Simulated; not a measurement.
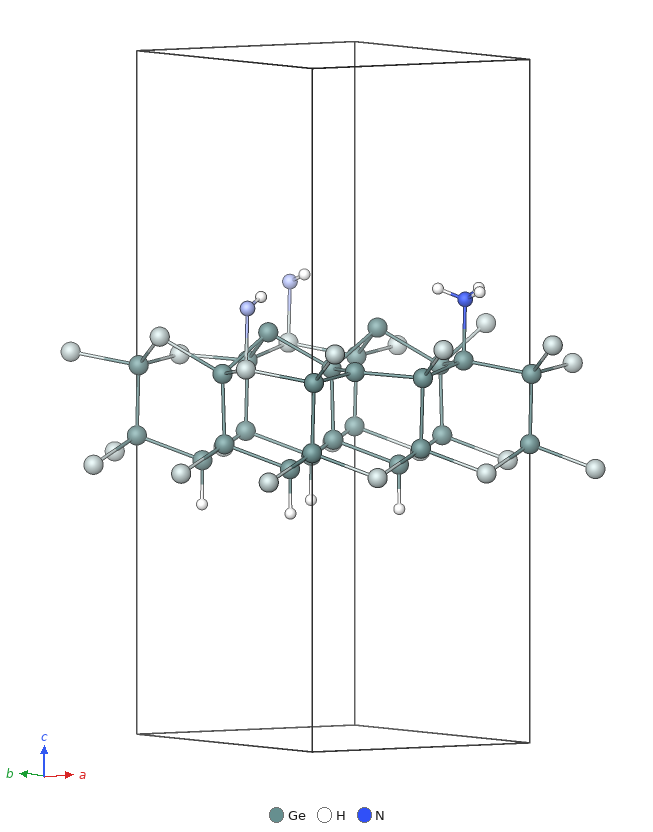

This ball-and-stick model is shown from the side at a slight tilt. Lines trace the edges of the simulation cell. Neighbours across the faces are drawn wherever a bond reaches them, in fainter colours.

Ge16H7N, a = 8.06 Å, b = 8.06 Å, c = 24.04 Å, α = 90.00°, β = 90.00°, γ = 120.00°.

The numbers come from DFT PBE+D3(BJ), scalar-relativistic, plane waves, PAW, using a kinetic-energy cutoff of 420 eV, k-points on a 3×3×1 grid, Gaussian smearing of 0.1 eV, no spin polarisation.

### Classify it as metallic or gapped, with the value.

A semiconductor at this level, with a gap of 0.16 eV on the k-mesh (the true edges may lie between mesh points, so the gap can be somewhat smaller).

Origin of the cell: a structure based on an entry of the Crystallography Open Database, from which, or from its relaxed cell, a slab was cut and an adsorbate added. Earlier steps of the study may have refined or changed the cell and positions. It was the input of a calculation with the program.

The PBE+D3(BJ) single point behind this (24 atoms in its input) took 13 s of wall time on 4 threads of Intel Xeon 6975P-C (Granite Rapids), with a peak memory of 3.4 GiB. The host was shared, so the time is rough. The program was a development build.
